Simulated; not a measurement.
Cell and atoms:

```cif
data_structure
_symmetry_space_group_name_H-M 'P 63 m c'
_symmetry_Int_Tables_number 186
_cell_length_a 4.2127
_cell_length_b 4.2127
_cell_length_c 6.7955
_cell_angle_alpha 90.000
_cell_angle_beta 90.000
_cell_angle_gamma 120.000
_cell_volume 104.44
loop_
_atom_site_label
_atom_site_type_symbol
_atom_site_symmetry_multiplicity
_atom_site_Wyckoff_symbol
_atom_site_fract_x
_atom_site_fract_y
_atom_site_fract_z
_atom_site_occupancy
Mg1 Mg 2 b 0.66667 0.33333 0.49810 1
Se1 Se 2 b 0.66667 0.33333 0.87690 1
```

Work out the structure from the coordinates.

The solid is MgSe. Space group P6_3mc (No. 186), lattice primitive hexagonal. In terms of structure types, this is wurtzite. Cell content: 2 Mg, 2 Se, that is 2 formula units. Each Mg has four Se in a tetrahedral arrangement at 2.57 Å. The Se atoms are each bonded to four Mg in a tetrahedral arrangement at 2.57 Å. The bonds build a three-dimensional framework.

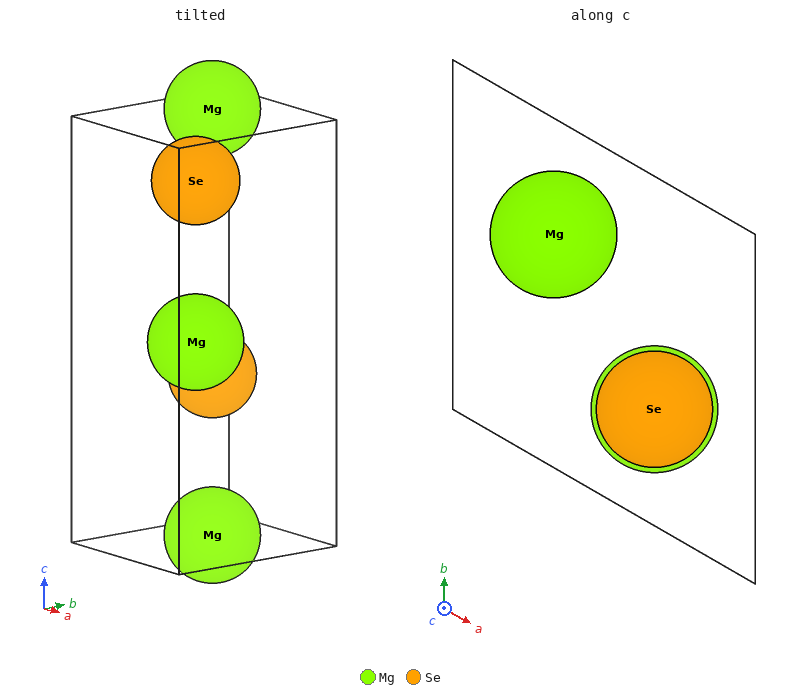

Shown here is a spheres-only view of the crystal, taken slightly off an axis and along the c axis. The wireframe shows the conventional unit cell. Colours: magnesium green, selenium orange.

The cell started as a structure listed in the Materials Project. The cell was then strained or its atoms displaced on purpose. It was relaxed at fixed volume with DFT PBE, scalar-relativistic, plane waves, PAW.

Timing: the PBE fixed-volume relaxation behind this (4 atoms in its input) needed 7.3 s on one thread of AMD EPYC 9B14 (Zen 4), with a peak memory of 0.41 GiB. Command: `dft run input.yaml --threads 1 --pin off --max-ram 2560MiB --backend cpu --events-out ev --progress --plain --runs-dir out`. The host was shared, and the program was a development build.
